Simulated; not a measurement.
**Geometry relaxation, with input and output: SrCd2Sb2 (part 1 of 2)**

SrCd2Sb2 (P-3m1, 5 atoms in the cell), computed with DFT with PBE, PAW plane waves, no spin polarisation.

The structure derives from an entry of the Crystallography Open Database. Figures and captions count atoms from 1; the log counts them from 0 in places.

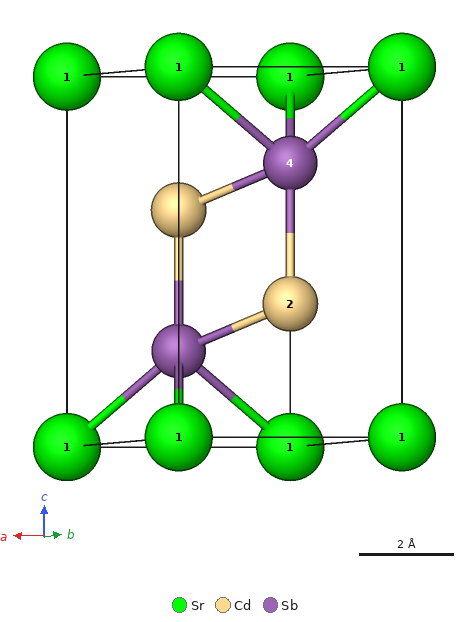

Fig. 1: The structure as given in the input (ball-and-stick view of the reduced cell, seen at an oblique angle; atoms are numbered from 1 in the order of the input).

**Results in brief**

```tsv
quantity	value
outcome	converged
space group (tolerance 0.01 Å)	P-3m1 (164)
electrons treated	80
free energy	−33024.6993 eV
Fermi energy	9.473 eV
pressure	0.70 GPa
final volume	154.40 Å³
largest force (length of the vector) at the end	0.001 eV/Å
final cell	a = 4.752 Å, b = 4.752 Å, c = 7.894 Å, α = 90.00°, β = 90.00°, γ = 60.00°
hardware	2 threads of an Arm (aarch64) CPU, shared host
wall time	62 s (CPU time 2 min)
peak memory	0.55 GiB
```

**Remarks**

Warnings of the run: the SCF threshold is looser than advised for the printed stress; the structure was made exactly symmetric.

**The input**
```yaml
crystal:
  lattice:
    - [2.376175, 4.115652, 0.0]
    - [-2.376175, 4.115652, 0.0]
    - [0.0, 0.0, 7.894008]
  atoms:
    - { symbol: Sr, position: [0.0, 0.0, 0.0] }
    - { symbol: Cd, position: [0.3333, 0.3334, 0.6308] }
    - { symbol: Cd, position: [0.6667, 0.6666, 0.3692] }
    - { symbol: Sb, position: [0.3333, 0.3334, 0.2508] }
    - { symbol: Sb, position: [0.6667, 0.6666, 0.7492] }
  symmetry: { tolerance: 0.0003 }
kpoints:
  mp_grid: { grid: [8, 8, 5], shift: [0, 0, 0] }
magnetization:
  spin_polarized: false
scf:
  occupations: { method: fermi_dirac }
  lower_state_search: "off"
hamiltonian:
  pseudopotentials: { kind: paw }
  xc: pbe
basis:
  ecutwfc: 420
  fft_grid_basis: typed
relax:
  max_steps: 60
output:
  forces: true
  stress: true
  eigenvalues: true
  bader: true
  populations: true
  elf: true
  write_potential: true
  volumetric_format: npy
  dos:
    e_range: [-12, 8]
    de: 0.05
    projected: { site_lists: { Cd: [Cd], Sb: [Sb], Sr: [Sr] } }
  write_density: true
checkpoint:
  read: saved_state
```

Command:
```bash
dft run input.yaml --threads 2 --pin off --max-ram 3584MiB --backend cpu --events-out ev --progress --plain --runs-dir out
```

**Log**
```
Warning: the atoms were moved onto the symmetric positions of the space group found under crystal.symmetry.tolerance 3.0e-4 (fractional; no operation is sought that the atoms, as they stand in a round, miss by more than twice it, and no atom is moved by as much as it), and the run uses the moved positions. Before a round's move an operation carried an atom to 4.75e-4 Å from where it should land, the largest such distance. Atom 1 (counting from 0) moved farthest, by 2.74e-4 Å; the longest move in fractions of the cell, of whichever atom, is 0.24 of the tolerance, in 1 round. To run the atoms as typed, lower crystal.symmetry.tolerance until the operations that they miss are no longer found, or set crystal.symmetry.detect: false (a key that needs symmetry detection or time reversal refuses this as the deck is read). The positions used, in the order of the run's atom list: position: [0.0, 0.0, 0.0]; position: [0.3333333333333333, 0.3333333333333333, 0.6308]; position: [0.6666666666666666, 0.6666666666666666, 0.3692]; position: [0.3333333333333333, 0.3333333333333333, 0.2508]; position: [0.6666666666666666, 0.6666666666666666, 0.7492]; The lattice was moved too: crystal.lattice misses the space group found at crystal.symmetry.tolerance 3.0e-4 in a digit that the deck types, which is why this is a warning: making the lattice exact moves one of its numbers by a whole unit of that number's last typed decimal, or more. The operation that it misses by the most changes a squared length by the fraction 1.61e-6. The run uses the lattice that is a stretch of the typed one, with no rotation, onto the one that keeps every operation to a double's rounding (on a very oblique basis the stretch itself rounds by more); the deck's lattice vector that moved farthest moved by 2.21e-6 Å. To run the lattice as typed, set crystal.symmetry.tolerance under 1.61e-6, the least fraction by which an operation that the lattice misses changes a squared length (the same key also sets how far an atom may lie from its image, so lowering it can lose operations that the atoms keep only within it), or set crystal.symmetry.detect: false, as for the atoms. crystal.lattice made exact, in Å and degrees: [[2.3761738950456675, 4.115653913837933, 0.0], [-2.3761738950456675, 4.115653913837933, 0.0], [0.0, 0.0, 7.894008]]. Pasted over the deck's crystal.lattice, beside positions in fractional coordinates, it runs the same cell (given as lengths and angles, that cell in the form's own orientation, a rigid turn of the misfit's size from the one run here, for which a checkpoint.post_process_only pass over this run's state can be refused: where this run relaxes nothing, give such a pass this deck's own crystal.lattice, as typed; behind a relaxation, as crystal.lattice, the state's own cell, identity.cell in its checkpoint.json), and a matrix so pasted ends this notice, except on a very skew basis of the lattice, where the rounding of the pasted numbers themselves can read as a misfit: the cell is then moved again, and that move is told again. The lattice as run is in this notice's lattice.as_run_ang field (Run.prep()["deck_notices"] in Python, the deck_notice line of an events file, deck_notices of dft run --dry-run=json, or deck_notices in record.json in the deck's checkpoint.write directory).
Warning: output.stress: scf.convergence.dr2_threshold = 1e-7 eV (the SCF's general default) is looser than the 5e-10 eV advised for a printed stress (1e-10 eV for each atom of the cell: 5). What an SCF threshold leaves in a stress goes as its square root, and in the free energy as the threshold itself, and one threshold admits the most on a small cell: of the crystals measured, under no hybrid functional and no lock of the moments, on runs that ended without the residual-converged pass, on stresses that held no estimate of that error, the worst erred by over 100 MPa in a component at 1e-7 eV an atom and by under 5 at 1e-10. Every solve of this run answers to scf.convergence.dr2_threshold, and the tensor of one is reported: a single SCF on the reported geometry and on this run's grids (its basis.xc_grid and basis.ecutrho_ratio typed), with scf.convergence.dr2_threshold at 5e-10 eV or tighter, prints it and tightens no other solve. Else set scf.convergence.dr2_threshold to 5e-10 eV or tighter. The threshold is an SCF's pass mark: one that does not reach it within its budget of iterations ends unconverged, or closes short of it on a stop that the run arms, and scf.convergence.dr2_threshold's page says what that costs each kind of run
Warning: checkpoint.read: basis.xc_grid differs: saved 1, current 2 (points along each axis for each point of the dense box; where the key is left out runs that use forces, runs that use the stress, dielectric runs by a finite field, finite-displacement phonons, runs of phonons.displacement_patterns under a GGA or a meta-GGA, phonons by method: dfpt, dielectric runs by the response, runs on support functions, runs on PAW files under a meta-GGA or a hybrid on one, runs at kind: all_electron or under a hybrid on a GGA, runs under a text's formulas of a gradient, and runs on PAW files that evaluate rPW86 or Becke's exchange or LYP's correlation can take a finer level, which can go by the root key accuracy; a number is taken as typed: the saved number, typed, holds this deck to the state's level, where the deck is accepted there); the SCF iterates at this deck's level from the saved density; a trajectory continued from that state goes on on another energy surface; basis.xc_grid: 1, typed and accepted, keeps it on the saved one
Engine: dft, aarch64-unknown-linux-gnu
Pseudopotentials: kind: paw
Pseudopotential: Sr, paw, valence charge 10, recommended cutoff 420 eV (normal), Sr.paw
Pseudopotential: Cd, paw, valence charge 20, recommended cutoff 420 eV (normal), Cd.paw
Pseudopotential: Sb, paw, valence charge 15, recommended cutoff 420 eV (normal), Sb.paw
Functional definition: PBE
  parameter kappa = 0.804
  parameter beta = 0.06672455060314922
  exchange = pbe_x(kappa = kappa, mu = beta*pi^2/3)
  correlation = pbe_c(beta = beta)
Crystal: 5 atoms, lattice volume = 154.399 Å³
Basis set: ecut = 420 eV, 2997 PW (Γ), exchange–correlation on 64×64×108 points (8 copies of the dense FFT grid, shifted against one another)
Bands: 48, of which v1, the nominal top of the filled ones, is band 40 counted from 1 (39 counted from 0)
Symmetry: 12 space group operations
Space group: P-3m1 (ITA 164), of the structure as read, at distance tolerance 1.6e-3 Å
k-points: 40 of 320
Non-local potential: Sr, projectors of the file, l = 0: 3, l = 1: 2, l = 2: 2
Non-local potential: Cd, projectors of the file, l = 0: 3, l = 1: 2, l = 2: 2, l = 3: 1
Non-local potential: Sb, projectors of the file, l = 0: 2, l = 1: 2, l = 2: 2, l = 3: 2
PAW form: soft (Blöchl's): semilocal exchange-correlation on the pseudo side does not see the compensation charge
PAW one-centre angular grid: Sr, 110 points (default); XC on 64 Gauss nodes
PAW one-centre angular grid: Cd, 590 points (default); XC on 64 Gauss nodes
PAW one-centre angular grid: Sb, 590 points (default); XC on 64 Gauss nodes
Initial density: read from a saved state, or passed on in memory by an earlier SCF of this step, an earlier step, the calling program or the single point that the run made first
Initial wavefunctions: pseudopotential atomic-orbital guess
Functional: x = pbe(κ = 0.804, μ = 0.2195149727645171), c = pbe(β = 0.06672455060314922)
iter 1 solved again at ethr=7.54e-7 eV; its pass at ethr=3.10e-3 eV (dr2=6.03e-4 eV) is discarded
SCF iter   1: F=—  HF=-33024.698698 eV  |F-HF|=—  |Δ(HF+E_count)|=         —  Δρ=5.57e-4  dr2=1.42e-3  ethr=7.54e-7  ⟨swp⟩=3.5  Hψ=13154  notcnv=0
eigensolver tolerance schedule calibrated: the retry pair's looser diagonalisation under-reported the residual by θ = 0.57 (0.16/decade); ethr = c·dr2/N_el runs at the constant in force after the calibration composes with the one it found (an armed cap, an earlier calibration), c = 4.0e-2
preconditioner: auto → Kerker (q_TF=auto, 2.445 Å⁻¹)  [metal: Δε(μ)=0.034 eV  Ē_g=11.335 eV  σ=0.100 eV  W_gap=0.08  n_scr=36 (ndim 8)  ℏωp=19.4 eV  f_vac=0.044  D(μ)=0.19/eV (n_scr^D=0)]
SCF iter   2: F=—  HF=-33024.698717 eV  |F-HF|=—  |Δ(HF+E_count)|=   1.97e-5  Δρ=3.53e-4  dr2=7.26e-4  ethr=7.01e-7  ⟨swp⟩=2.0  Hψ=2130  notcnv=0
SCF iter   3: F=—  HF=-33024.698710 eV  |F-HF|=—  |Δ(HF+E_count)|=   7.05e-6  Δρ=1.46e-4  dr2=9.98e-5  ethr=3.59e-7  ⟨swp⟩=2.2  Hψ=2785  notcnv=0
SCF iter   4: F=—  HF=-33024.698702 eV  |F-HF|=—  |Δ(HF+E_count)|=   8.44e-6  Δρ=5.82e-5  dr2=1.66e-5  ethr=4.94e-8  ⟨swp⟩=2.0  Hψ=3409  notcnv=0
SCF iter   5: F=—  HF=-33024.698707 eV  |F-HF|=—  |Δ(HF+E_count)|=   4.55e-6  Δρ=2.03e-5  dr2=1.61e-6  ethr=8.20e-9  ⟨swp⟩=2.0  Hψ=2533  notcnv=0
SCF iter   6: F=—  HF=-33024.698708 eV  |F-HF|=—  |Δ(HF+E_count)|=   1.12e-6  Δρ=8.91e-6  dr2=2.86e-7  ethr=7.99e-10  ⟨swp⟩=2.0  Hψ=3173  notcnv=0
SCF iter   7: F=-33024.698708 eV  HF=-33024.698708 eV  |F-HF|=9.52e-8  |Δ(HF+E_count)|=   3.40e-7  Δρ=4.43e-6  dr2=7.77e-8  ethr=4.95e-11  ⟨swp⟩=12.0  Hψ=14363  notcnv=0
SCF 1 converged in 7 iterations: F = -33024.698708 eV  dr2 = 7.77e-8
  greatest PAW one-centre occupation: 1.000 electrons in one spin orbital (limit 2), on the Cd atom at site 2 (counted from 0), in its partial waves of l = 0
relax step   1: F+E_penalty+E_count = -33024.69870808 eV  Δ(F+E_penalty+E_count) = +0.000e0 eV  max|allowed force component| = 6.148e-2 eV/Å  Δτ_max = 0.0000 Å  (7 SCF iters, accepted)
Initial density: handed on by an earlier stage of this run
Initial wavefunctions: those handed on with the density
iter 1 solved again at ethr=4.94e-7 eV; its pass at ethr=3.10e-3 eV (dr2=3.96e-4 eV) is discarded
SCF iter   1: F=—  HF=-33024.699057 eV  |F-HF|=—  |Δ(HF+E_count)|=         —  Δρ=5.49e-4  dr2=4.12e-4  ethr=4.94e-7  ⟨swp⟩=3.0  Hψ=5986  notcnv=0  defer=19
preconditioner: auto → Kerker (q_TF=auto, 2.445 Å⁻¹)  [metal: Δε(μ)=0.028 eV  Ē_g=11.334 eV  σ=0.100 eV  W_gap=0.07  n_scr=36 (ndim 8)  ℏωp=19.4 eV  f_vac=0.044  D(μ)=0.18/eV (n_scr^D=0)]
SCF iter   2: F=—  HF=-33024.698982 eV  |F-HF|=—  |Δ(HF+E_count)|=   7.41e-5  Δρ=3.23e-4  dr2=1.49e-4  ethr=4.94e-7  ⟨swp⟩=1.0  Hψ=1901  notcnv=0  defer=19
SCF iter   3: F=—  HF=-33024.698942 eV  |F-HF|=—  |Δ(HF+E_count)|=   4.09e-5  Δρ=4.87e-5  dr2=1.31e-5  ethr=1.86e-7  ⟨swp⟩=2.0  Hψ=2982  notcnv=0  defer=19
SCF iter   4: F=—  HF=-33024.698940 eV  |F-HF|=—  |Δ(HF+E_count)|=   1.40e-6  Δρ=2.44e-5  dr2=3.53e-6  ethr=1.64e-8  ⟨swp⟩=2.0  Hψ=2052  notcnv=0  defer=19
SCF iter   5: F=-33024.698940 eV  HF=-33024.698940 eV  |F-HF|=2.03e-8  |Δ(HF+E_count)|=   1.36e-7  Δρ=1.28e-5  dr2=2.15e-7  ethr=2.95e-10  ⟨swp⟩=12.8  Hψ=15556  notcnv=0
SCF 2 converged in 5 iterations: F = -33024.698940 eV  dr2 = 2.15e-7
relax step   2: F+E_penalty+E_count = -33024.69894011 eV  Δ(F+E_penalty+E_count) = -2.320e-4 eV  max|allowed force component| = 4.908e-2 eV/Å  Δτ_max = 0.0179 Å  (5 SCF iters, dr2 threshold 2.36e-7 eV, accepted)
SCF iter   1: F=—  HF=-33024.699368 eV  |F-HF|=—  |Δ(HF+E_count)|=         —  Δρ=2.43e-4  dr2=8.10e-5  ethr=1.02e-6  ⟨swp⟩=3.0  Hψ=3923  notcnv=0  defer=19
preconditioner: auto → Kerker (q_TF=auto, 2.445 Å⁻¹)  [metal: Δε(μ)=0.030 eV  Ē_g=11.339 eV  σ=0.100 eV  W_gap=0.08  n_scr=36 (ndim 8)  ℏωp=19.4 eV  f_vac=0.043  D(μ)=0.19/eV (n_scr^D=0)]
SCF iter   2: F=—  HF=-33024.699355 eV  |F-HF|=—  |Δ(HF+E_count)|=   1.31e-5  Δρ=1.43e-4  dr2=2.85e-5  ethr=1.01e-7  ⟨swp⟩=1.0  Hψ=2241  notcnv=0  defer=19
SCF iter   3: F=—  HF=-33024.699347 eV  |F-HF|=—  |Δ(HF+E_count)|=   7.35e-6  Δρ=2.02e-5  dr2=2.29e-6  ethr=3.56e-8  ⟨swp⟩=2.0  Hψ=2982  notcnv=0  defer=19
SCF iter   4: F=—  HF=-33024.699347 eV  |F-HF|=—  |Δ(HF+E_count)|=   3.08e-7  Δρ=8.98e-6  dr2=5.30e-7  ethr=2.86e-9  ⟨swp⟩=2.0  Hψ=2053  notcnv=0  defer=19
SCF iter   5: F=-33024.699347 eV  HF=-33024.699347 eV  |F-HF|=3.55e-9  |Δ(HF+E_count)|=   3.78e-8  Δρ=4.87e-6  dr2=2.82e-8  ethr=1.88e-10  ⟨swp⟩=13.6  Hψ=14544  notcnv=0
SCF 3 converged in 5 iterations: F = -33024.699347 eV  dr2 = 2.82e-8
relax step   3: F+E_penalty+E_count = -33024.69934690 eV  Δ(F+E_penalty+E_count) = -4.068e-4 eV  max|allowed force component| = 8.037e-4 eV/Å  Δτ_max = 0.0080 Å  (5 SCF iters, dr2 threshold 1.51e-7 eV, accepted)
iter 1 solved again at ethr=3.51e-11 eV; its pass at ethr=3.10e-3 eV (dr2=2.81e-8 eV) is discarded
SCF iter   1: F=—  HF=-33024.699348 eV  |F-HF|=—  |Δ(HF+E_count)|=         —  Δρ=4.87e-6  dr2=2.81e-8  ethr=3.51e-11  ⟨swp⟩=1.0  Hψ=4800  notcnv=0
SCF iter   2: F=-33024.699347 eV  HF=-33024.699347 eV  |F-HF|=1.09e-8  |Δ(HF+E_count)|=   1.24e-6  Δρ=1.92e-6  dr2=9.17e-9  ethr=3.51e-11  ⟨swp⟩=8.0  Hψ=11393  notcnv=0
SCF 4 converged in 2 iterations: F = -33024.699347 eV  dr2 = 9.17e-9
relax step   4: F+E_penalty+E_count = -33024.69934691 eV  Δ(F+E_penalty+E_count) = -9.662e-9 eV  max|allowed force component| = 8.027e-4 eV/Å  Δτ_max = 0.0000 Å  (2 SCF iters, accepted)
```

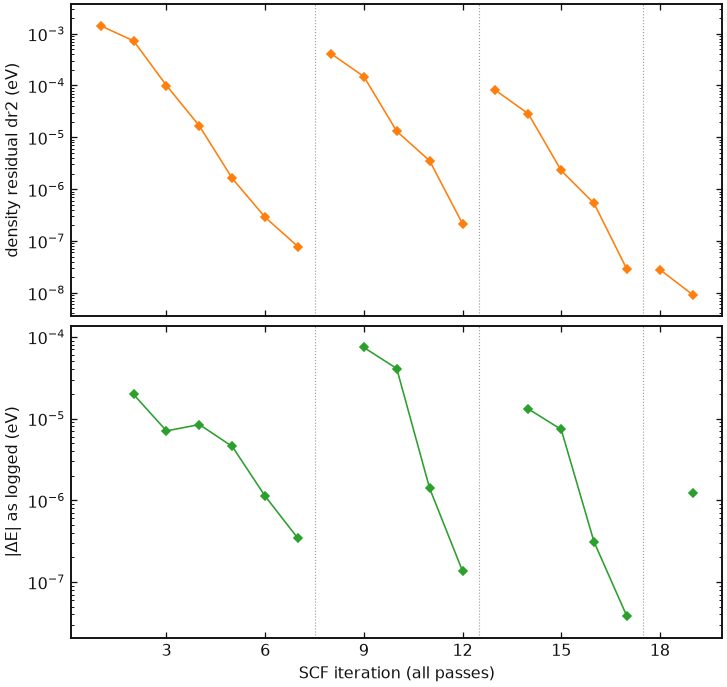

Fig. 2: Convergence of the self-consistent field: density residual dr2 and size of the energy change against the SCF iteration. The dotted lines part the SCF passes of the relaxation: geometry steps, rejected trials and re-solves on a re-selected basis. The passes take 7, 5, 5 and 2 iterations.
